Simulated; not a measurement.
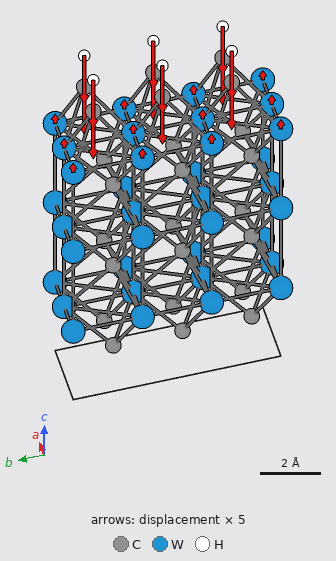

This is a constrained relaxation of a slab of composition HW3C4 (cut from the P-6m2 phase). The starting structure is drawn; red arrows show the displacements, 5 times their true length.

Style: ball-and-stick. Shown: the 2 × 3 repeat of the cell, outlined in the plane, without the vacuum, from a free direction.

Case: CH put at a hollow W-W-W site. The slab is the (0 0 1) face of WC with CH on it. 3 atoms are held fixed.

The calculation used DFT PBEsol, scalar-relativistic, plane waves, PAW.

The input:
```yaml
crystal:
  lattice:
    - [2.8984136668, 0.0, 0.0]
    - [-1.4492068334, 2.5100998662, 0.0]
    - [0.0, 0.0, 27.1690297583]
  atoms:
    - { symbol: C, position: [0.6666666667, 0.3333333333, 0.3128562218] }
    - { symbol: W, position: [0.0, 0.0, 0.3648936322] }
    - { symbol: C, position: [0.6666666667, 0.3333333333, 0.4169310426] }
    - { symbol: W, position: [0.0, 0.0, 0.4687541669] }
    - { symbol: C, position: [0.6666666667, 0.3333333333, 0.5218773241] }
    - { symbol: W, position: [0.0, 0.0, 0.5716141253] }
    - { symbol: C, position: [0.3333333333, 0.6666666667, 0.6341853697] }
    - { symbol: H, position: [0.3333333333, 0.6666666667, 0.6746726454] }
basis:
  ecutwfc: 420
kpoints:
  mp_grid: { grid: [12, 12, 1] }
hamiltonian:
  xc: pbesol
scf:
  occupations: { method: gaussian, width: 0.1 }
output:
  forces: true
  eigenvalues: true
relax:
  adjacent_minimum: "off"
  f_tol: 0.03
  max_steps: 70
  constraints: [{ sites: [0, 1, 2] }]
efield:
  axis: 3
  dipole_correction: true
```

Question: Describe the change and its energy.

Answer: The largest moves, 0.34 Å, are those of C7 and H8. H8 goes along the normal (−c). Largest moves by element: H 0.34 Å, C 0.34 Å, W 0.07 Å. The cell stays as it was. Some distances before and after: W6–C7 2.385 → 2.112 Å, C5–W6 2.151 → 2.217 Å, W4–W6 2.795 → 2.855 Å, W4–C5 2.210 → 2.183 Å. Among the angles between lasting bonds that change: W6–C7–W6 74.8° → 86.7°, W6–C7–H8 135.5° → 127.6°, W6–C5–W6 84.7° → 81.7°. The energy falls by 1.012 eV per cell of the calculation in 5 accepted moves (6 points after the start). The largest force component left free by the constraints goes from 4.8 to 0.0067 eV/Å. 1 step only repeated the SCF at the same geometry. The run took roughly 70 core-seconds on a shared host.

Limits of the set-up: the periodic images lie only 2.9 Å apart, so the values are limited by the cell's size.
